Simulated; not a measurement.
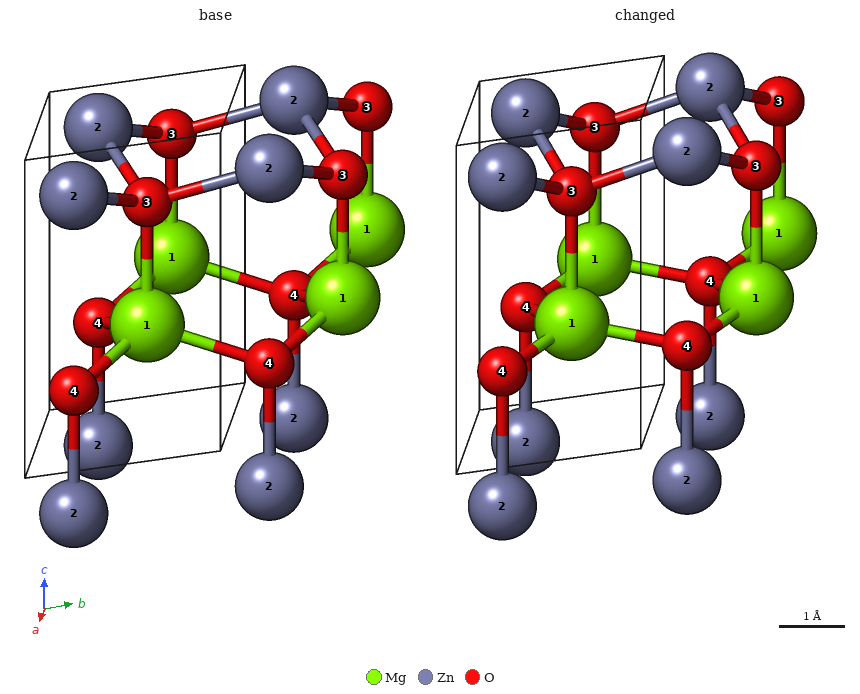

Left: a symmetric starting cell of MgZnO2. Right: the same structure after one change, at the same scale. A ball-and-stick model of the cell of the calculation, repeated 2 × 2 × 1 with one cell outlined, seen from a free direction.

The calculation used DFT PBE, scalar-relativistic, plane waves, PAW. Settings: plane-wave cutoff 420 eV; k-point mesh 9 × 9 × 6; occupations gaussian; smearing width 0.02 eV; no spin polarisation.

**What was changed?**

The cell is strained by +3.4 % along c and −5.6 % across it (volume −7.9 %) and atoms are displaced by up to 0.15 Å (root mean square over those that move 0.10 Å) relative to the cell: Mg1 0.13 Å along −c, O4 0.15 Å along +c, Zn2 0.03 Å along +c. No relaxation follows. The starting cell wasn't computed here and needn't be at equilibrium, so pressure and forces aren't due to the change alone.

**What does the change do?**

The pressure is 15.3 GPa (not all of it need come from the change, since the unchanged cell can be under pressure at this level too). The principal stresses (compression positive) are −4.8 GPa along c and 25.4 GPa across it. The largest force is 2.2 eV/Å, on O4, along −c. The forces point straight back along the displacements (cosine −0.98). Some distances before and after: O–Zn 2.010 → 1.942 to 2.203 Å, Mg–O 1.989 → 1.826 Å, Mg–O 2.011 → 2.160 Å. The space group stays P3m1 (No. 156).

The PBE single point behind this (4 atoms in its input) took 4.3 s of wall time on one thread (processor not recorded). The command was `dft run input.yaml --threads 1 --pin off --max-ram 1331MiB --backend cpu --events-out ev --progress --plain --runs-dir out`. The program was a development build.
